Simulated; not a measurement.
Structure data:

```cif
data_structure
_symmetry_space_group_name_H-M 'P 1'
_symmetry_Int_Tables_number 1
_cell_length_a 3.3873
_cell_length_b 9.4079
_cell_length_c 3.7587
_cell_angle_alpha 90.000
_cell_angle_beta 90.000
_cell_angle_gamma 90.000
_cell_volume 119.78
loop_
_atom_site_label
_atom_site_type_symbol
_atom_site_fract_x
_atom_site_fract_y
_atom_site_fract_z
_atom_site_occupancy
Ni1 Ni 0.50000 0.92120 0.25000 1
Ni2 Ni 0.00000 0.57880 0.75000 1
Bi1 Bi 0.50000 0.64140 0.25000 1
Bi2 Bi 0.00000 0.85860 0.75000 1
Ni3 Ni 0.00000 0.42120 0.25000 1
Ni4 Ni 0.50000 0.07880 0.75000 1
Bi3 Bi 0.00000 0.14140 0.25000 1
Bi4 Bi 0.50000 0.35860 0.75000 1
```

> Give a crystallographic description of this input.

It has the composition NiBi. Space group Cmcm (No. 63), lattice base-centred orthorhombic. In the cell are 4 Ni, 4 Bi, which makes 4 formula units. Neighbours within bonding distance: Ni 9 and Bi 15.

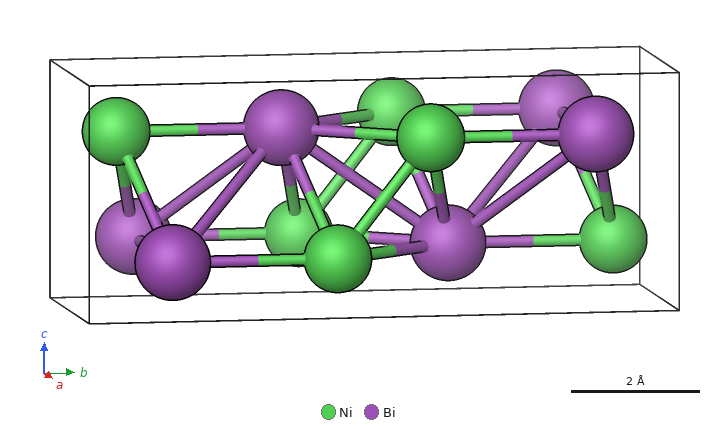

A ball-and-stick rendering, viewed slightly off an axis. One conventional unit cell is framed, with atoms on its boundary repeated. Colours: nickel green, bismuth purple.

The model was built from a measured structure from the Crystallography Open Database. Earlier steps of the study may have refined or changed the cell and positions. The program was used for an electronic-structure calculation on it.

At this level of theory the cell isn't at rest (compressed, at 43 GPa), so its distances can differ from those at equilibrium, the more so the softer the solid.

Cost: the PBE single point behind this (4 atoms in its input) needed 56 s of wall time on one thread of Arm Neoverse V2. The command was `dft run input.yaml --threads 1 --pin off --max-ram 2560MiB --backend cpu --events-out ev --progress --plain --runs-dir out`. The host was shared with other jobs. The program was a development build.
